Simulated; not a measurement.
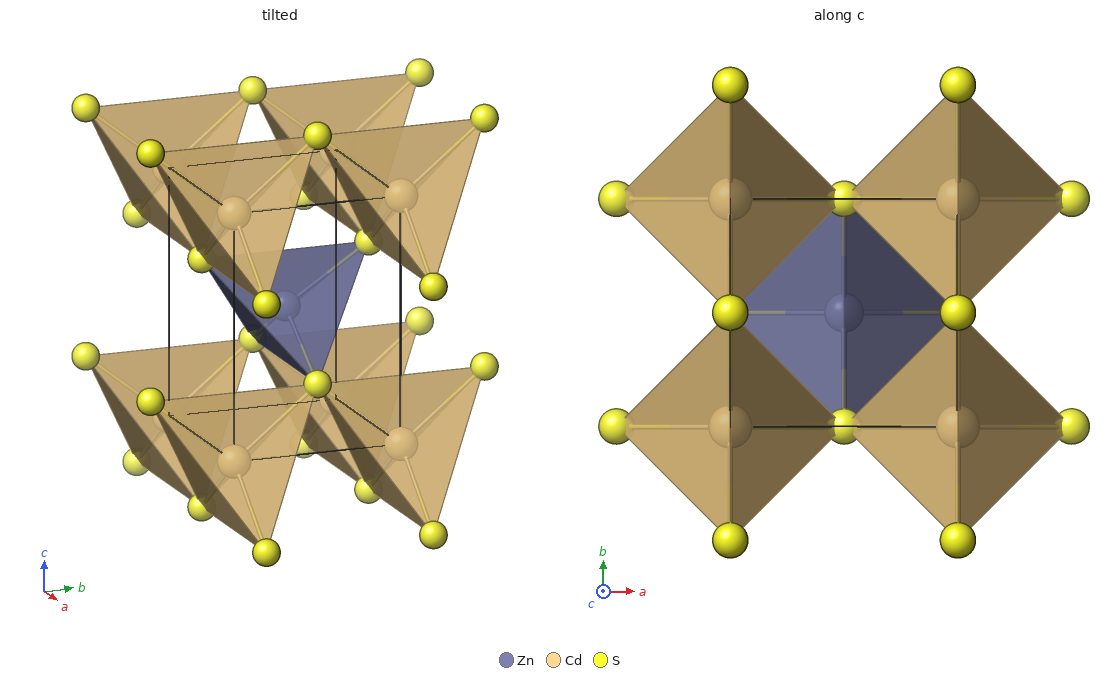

Figure: polyhedral view slightly off an axis and along the c axis. The conventional unit cell is drawn as a box. Some atoms of the next cells are drawn as well.

ZnCdS2, space group P-4m2 (No. 115), a = 3.96 Å, b = 3.96 Å, c = 5.70 Å, α = 90.00°, β = 90.00°, γ = 90.00°.

Electronic-structure method: DFT, HSE06, plane waves, PAW. Parameters: plane waves up to 420 eV, k-mesh 4×4×4, no spin polarisation.

Question: Classify it as metallic or gapped, with the value.

Answer: A semiconductor at this level, with a gap of 2.55 eV, direct.

Question: Under what pressure is the structure?

Answer: The computed pressure is 0.8 GPa (compressed: it would expand).

Its origin is a structure listed in the Materials Project. Earlier steps of the study may have refined or changed the cell and positions. The program was used for an electronic-structure calculation on it.

Timing: the HSE06 single point behind this (4 atoms in its input) took 2.6 min of wall time on 2 threads of Arm Neoverse N1, with a peak memory of 1.8 GiB. The host was shared, and the program was a development build.
